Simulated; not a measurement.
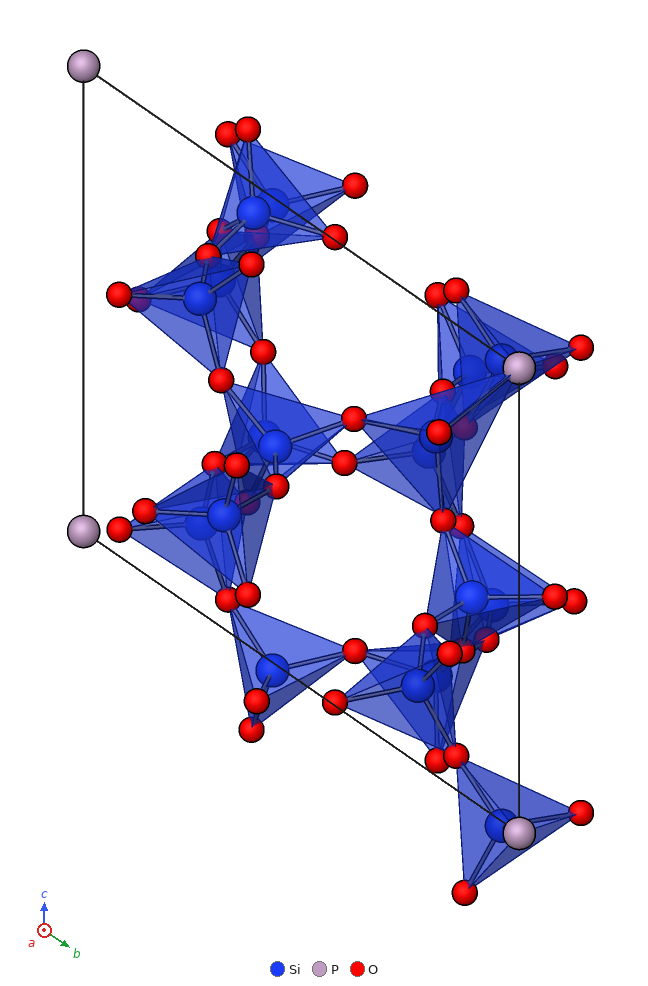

An orthographic polyhedral view of the structure, along the a axis. The parallelepiped is the cell (the run's own, in a reduced setting). Some atoms of the next cells are drawn as well.

The lattice constants are a = 10.12 Å, b = 10.12 Å, c = 10.18 Å, α = 119.22°, β = 119.22°, γ = 91.04°.

The composition is Si16PO31.

### How many neighbours does O have, and of what kind?

Each O has two Si at about 1.6 to 1.7 Å.

### What lies around P?

Each P has two Si in a bent arrangement at about 2.1 Å.

### Does the bonding give isolated units, chains, sheets or a framework?

The bonds build a three-dimensional framework.

Origin of the cell: a structure as deposited in the Crystallography Open Database, repeated into a supercell with a point defect put in. The atoms were relaxed in a fixed cell with DFT, PBE, plane-wave PAW, scalar-relativistic.

The run behind this (48 atoms in its input) took 13 min of wall time on one thread of Intel Xeon 6975P-C (Granite Rapids). The host was shared, so the time is rough. The program was a development build.
